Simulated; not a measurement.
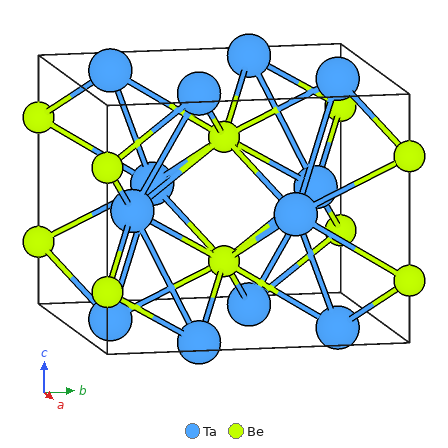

System: Ta₂Be, space group I4/mcm (No. 140). The picture shows the conventional cell.

Structure:
```
CELL_PARAMETERS angstrom
-3.00945 3.00945 2.45116
3.00945 -3.00945 2.45116
3.00945 3.00945 -2.45116
ATOMIC_POSITIONS crystal
Ta 0.33980 0.16020 0.50000
Ta 0.16020 0.66020 0.82040
Ta 0.83980 0.33980 0.17960
Ta 0.66020 0.83980 0.50000
Be 0.75000 0.75000 0.00000
Be 0.25000 0.25000 0.00000
```

How it was computed, with an electronic-structure code: volume and cell lengths of one structure relaxed by several density functionals; plane waves with PAW datasets, Γ-centred k mesh. All runs: no spin polarisation.

```
       setting     value
   occupations  Gaussian
smearing width    0.1 eV
```

The space group named is that of the starting cell.

Predict the volume by functional. The cases: PBE; PBE+D3(BJ); LDA.

LDA gives 14.071 Å³/atom, PBE+D3(BJ) 14.405 Å³/atom and PBE 14.895 Å³/atom.

```
functional  volume (Å³/atom)
       PBE            14.895
PBE+D3(BJ)            14.405
       LDA            14.071
```

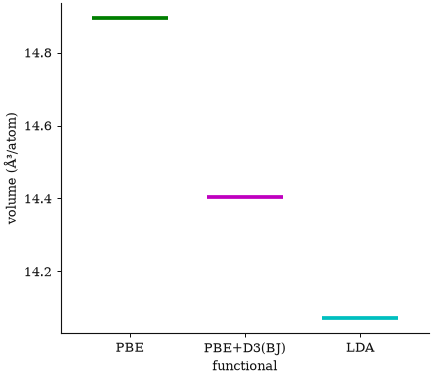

Wall-clock times with 6 atoms in the input, where recorded: PBE cell relaxation, 40 s; PBE+D3(BJ) cell relaxation, 40 s; LDA cell relaxation, 62 s. They ran on one thread (processor not recorded). Each time covers all that its run computed. The program was a development build.
